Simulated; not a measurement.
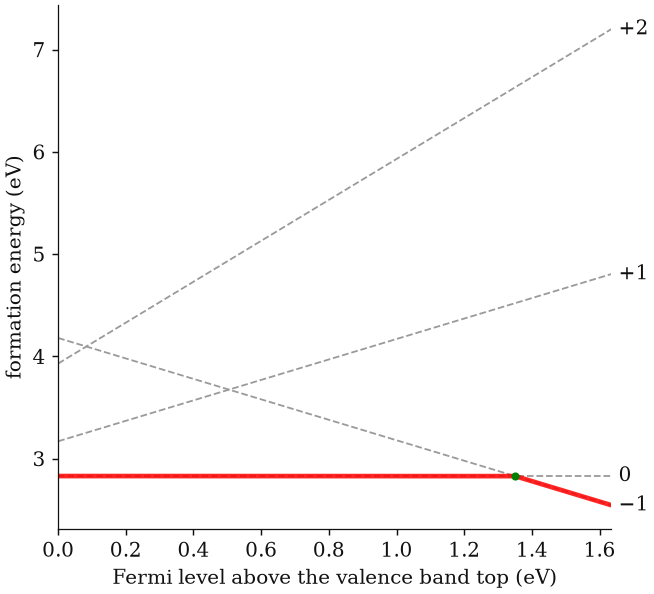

The figure shows the formation energy of each charge state against the Fermi level for vacancy (removed S) in WS₂. The thick line follows the lowest charge state; the axis spans the host's computed gap.

Cell as given: a = 7.698 Å, b = 7.698 Å, c = 7.698 Å, α = 23.90°, β = 23.90°, γ = 23.90°; 3 atoms.

Method: charge states of a point defect in a periodic supercell, each relaxed, energies over the elements' standard states with the Fermi level at the host's valence band top, point-charge and potential alignment terms added, no band filling term, levels over that top; plane waves with PAW datasets; energies extrapolated to zero smearing. Level: PBE, allowed.

```
                   setting                                                        value
   host atoms in supercell                                                           39
               wave cutoff                                                       420 eV
                    k mesh                                                        2×2×2
               occupations                                                     Gaussian
            smearing width                                                      0.01 eV
                   k shift                                 (0.5, 0.5, 0.5) (mesh steps)
        start displacement                                                       0.05 Å
               defect kind                                                      vacancy
           removed element                                                            S
             added element                                                         none
              defect place  (0.2639, 0.2639, 0.2639) (fraction of the host cell vector)
                  host gap                                                     1.635 eV
static dielectric xx yy zz                                         (11.59, 11.59, 3.21)
```

> Where do the charge transition levels lie?

The stable charge changes at 1.35 eV (0/−1) above the valence band top.

> Which charge is stable in p-type, intrinsic and n-type conditions?

Of the charges run, the lowest is 0 at the valence band top, 0 at mid-gap and −1 at the conduction band bottom, 1.64 eV higher.

> What is the formation energy at mid-gap?

With the Fermi level at mid-gap the formation energy is 2.8 eV against the elements' standard states.

Note: a crossing between the sampled k points may be missed; charged cell in a neutralising background; coarse k mesh; fractional moment from partly filled bands; narrow smearing for a metal; potential alignment in doubt; random start near the defect, other minima possible; small supercell.

Wall times: PBE single point (39 atoms), 8.5 s on 4 threads of Intel Xeon 6975P-C (Granite Rapids); PBE relaxation (4 runs, 38 atoms), 2.2 to 9.5 min each on 4 threads of Intel Xeon Platinum 8488C (Sapphire Rapids). Launch command: `dft run input.yaml --threads 4 --pin off --max-ram 10240MiB --backend cpu --events-out ev --progress --plain --runs-dir out`. This isn't a like-for-like benchmark. The machines were shared with other jobs. The program was a development build.
